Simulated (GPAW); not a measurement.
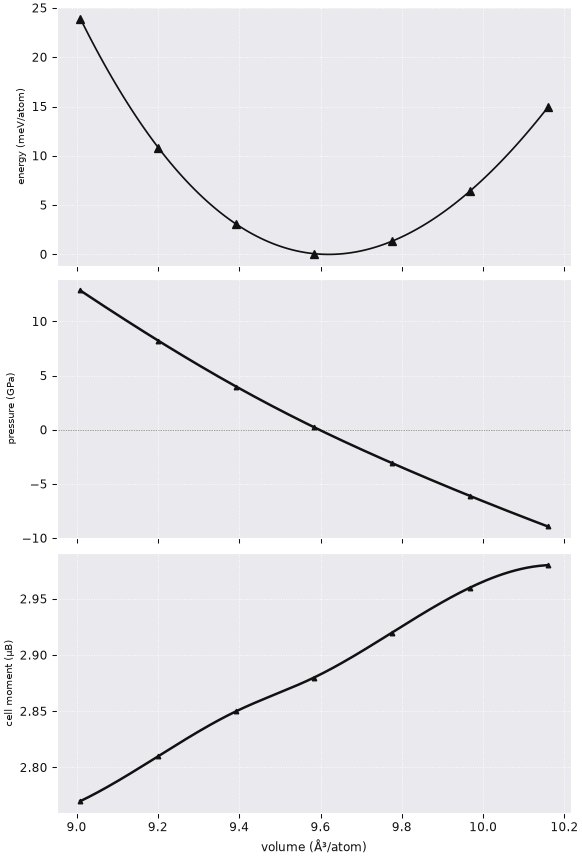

The picture above shows the energy, pressure and cell moment against volume for CoO, space group I4/mmm (No. 139).

Cell as given: a = 2.998 Å, b = 2.998 Å, c = 2.998 Å, α = 119.60°, β = 119.60°, γ = 90.69°; 2 atoms.

How it was computed, with GPAW 26.7.0: PAW DFT in plane waves, on a grid or in atomic orbitals, collinear spins; energies at scaled volumes of the given cell, shape and fractions fixed, counted from the fit's minimum, third-order Birch-Murnaghan fit. Level: PBE, collinear spin.

```tsv
setting	value
k mesh	8×8×8
occupations	Fermi–Dirac
smearing width	0.05 eV
potentials	GPAW PAW data sets (gpaw data 1.2.1)
wave cutoff	800 eV
program settings	basis pw
```

Give the fitted equation-of-state parameters.

Answer. A third-order Birch–Murnaghan fit gives V0 = 9.62 Å³/atom, B0 = 175 GPa and B′ = 4.6.

Read off the course of the pressure.

Answer. It falls from 12.86 GPa at volume 9.01 Å³/atom to −8.92 GPa at 10.16 Å³/atom, and changes sign near 9.60 Å³/atom.

What does the cell moment do across the range?

Answer. It rises from 2.77 μB at volume 9.01 Å³/atom to 2.98 μB at 10.16 Å³/atom.

Caveats: the atomic fractions, and in a volume scan the shape, are frozen while scaling, which makes layered, chain and framework solids too stiff.

Timing: the PBE equation of state behind this (2 atoms in its input) took 5.5 min of wall time on one thread of Arm Neoverse V1. The host was shared with other jobs, which can slow a run.
